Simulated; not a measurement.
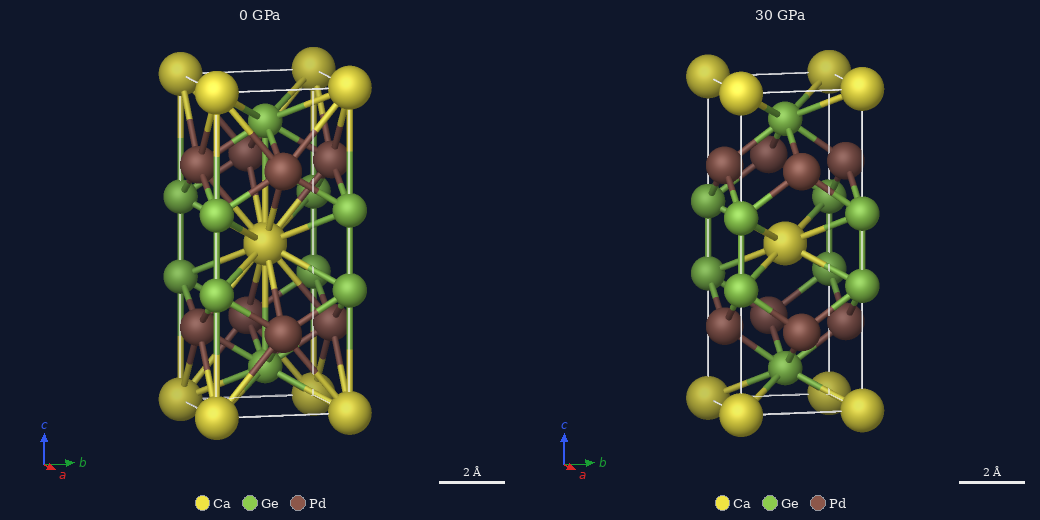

CaGe₂Pd₂, ThCr₂Si₂ type, space group I4/mmm (No. 139), relaxed (cell and atoms) under a series of hydrostatic pressures; the conventional cell is drawn at the lowest and the highest, to one scale (sticks follow a distance rule). The start was a structure listed in the Materials Project.

Alike in all runs: unnamed code; functional PBEsol; potentials built-in PAW; cutoff 420 eV; k mesh 9 × 9 × 9 on the run's cell of 5 atoms; occupations fermi-dirac, width 0.05 eV; no spin polarisation; no spin-orbit coupling.

| pressure (GPa) | volume (Å³/atom) | a (Å) | c (Å) |
| --- | --- | --- | --- |
| 0.0 | 18.376 | 4.256 | 10.147 |
| 2.0 | ? | ? | ? |
| 5.0 | 17.539 | 4.168 | 10.094 |
| 10.0 | 16.886 | 4.099 | 10.049 |
| 20.0 | 15.862 | 3.975 | 10.039 |
| 30.0 | 15.091 | 3.879 | 10.028 |

What equation of state do the given rows imply, and what volume does it predict for the missing row?

The fit gives V0 = 18.37 Å³/atom, B0 = 98 GPa and B0′ = 4.4, which puts the volume at 2.0 GPa at 18.01 Å³/atom. The run gave volume 18.010 Å³/atom; a 4.217 Å; c 10.127 Å.

Which axis yields most up to 30 GPa?

The a axis: a −8.8 %, c −1.2 %, against −17.9 % in volume.

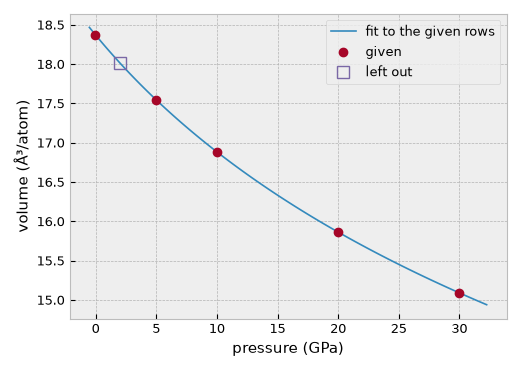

Volume against pressure, with the fit. The structure was kept in its own symmetry, so a change to another phase within this range wouldn't be seen.

Caveat: the plane-wave basis is chosen anew once the cell has moved, so the energies of steps on either side of that aren't comparable.

Timing: 6 timed runs behind this (PBEsol cell relaxation; inputs of 5 atoms) needed 79 s to 1.8 min of wall time each (median 99 s), on one thread of Intel Xeon at 2.3 GHz. Launch command: `dft run input.yaml --threads 1 --pin off --max-ram 3584MiB --backend cpu --events-out ev --progress --plain --runs-dir out`. The hosts were shared, so the times are rough. The program was a development build.
